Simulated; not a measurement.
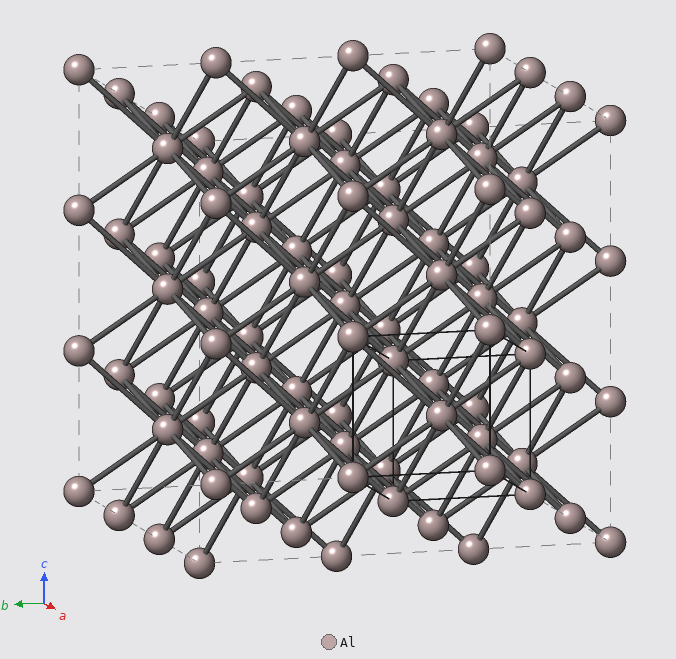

The figure gives a ball-and-stick picture of the atoms, viewed from a general direction. The drawing covers 3×3×3 cells, and the solid lines enclose one conventional unit cell. Cell: a = 3.213 Å, b = 3.213 Å, c = 3.213 Å, α = 90.00°, β = 90.00°, γ = 90.00°.

Notes on the structure:

The element is aluminium. The lattice is body-centred cubic and the space group Im-3m (No. 229). Among the common structure types it is body-centred cubic (W type). The cell holds two atoms. Al is surrounded by eight Al in a cubic arrangement at about 2.8 Å. The bonds build a three-dimensional framework.

Starting structure: a structure listed in the Materials Project. Earlier steps of the study may have refined or changed the cell and positions. A calculation with the program used it as input.

Timing: a run of the PBEsol single point behind this (2 atoms in its input) took 0.65 s of wall time on one thread of Intel Xeon 6975P-C (Granite Rapids), with a peak memory of 0.33 GiB. The host was shared, and the program was a development build.
